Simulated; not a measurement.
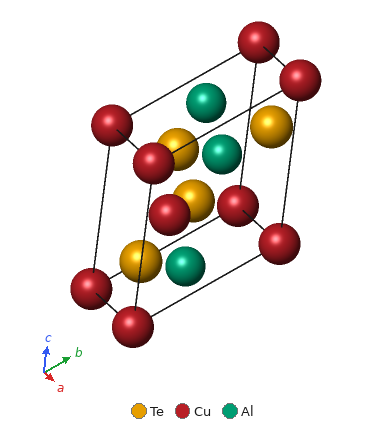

A spheres-only rendering, viewed slightly off an axis. The frame is the simulation cell; atoms at its boundary are shown with their periodic copies.

```yaml
crystal:
  lattice:
    - [0.00000, 6.01789, 0.00000]
    - [6.01789, 0.00000, 0.00000]
    - [3.00894, 3.00894, -5.94337]
  atoms:
    - { symbol: Te, position: [0.37500, 0.37500, 0.75000] }
    - { symbol: Te, position: [0.62500, 0.12500, 0.25000] }
    - { symbol: Te, position: [0.87500, 0.87500, 0.75000] }
    - { symbol: Te, position: [0.12500, 0.62500, 0.25000] }
    - { symbol: Cu, position: [0.00000, 0.00000, 0.00000] }
    - { symbol: Cu, position: [0.75000, 0.25000, 0.50000] }
    - { symbol: Al, position: [0.50000, 0.50000, 0.00000] }
    - { symbol: Al, position: [0.25000, 0.75000, 0.50000] }
```

All computed values are from DFT, PAW plane waves, PBE. Settings: a basis cut at 420 eV, k-point mesh 5×5×5, Fermi-Dirac smearing of 0.1 eV, no spin polarisation.

**List the Bader charges.**

Al +1.90 e; Cu +0.16 e; Te -1.03 e.

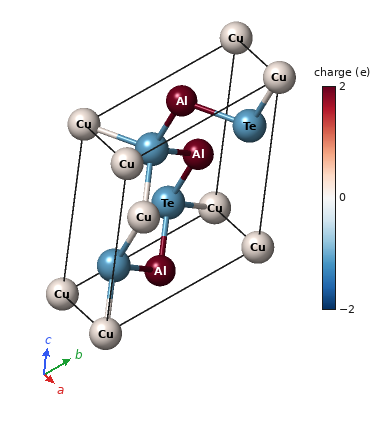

The atoms coloured by those charges.

Note that this is a structure as deposited in the Crystallography Open Database, scaled to 102.1 % of the listed volume, and that it hasn't been relaxed. An electronic-structure calculation with the program was run on it.

Run time: the run behind this (8 atoms in its input) took 2 min of wall time on one thread of Intel Xeon 6975P-C (Granite Rapids). The command was `dft run input.yaml --threads 1 --pin off --max-ram 2560MiB --backend cpu --events-out ev --progress --plain --runs-dir out`. The host was shared with other jobs. The program was a development build.
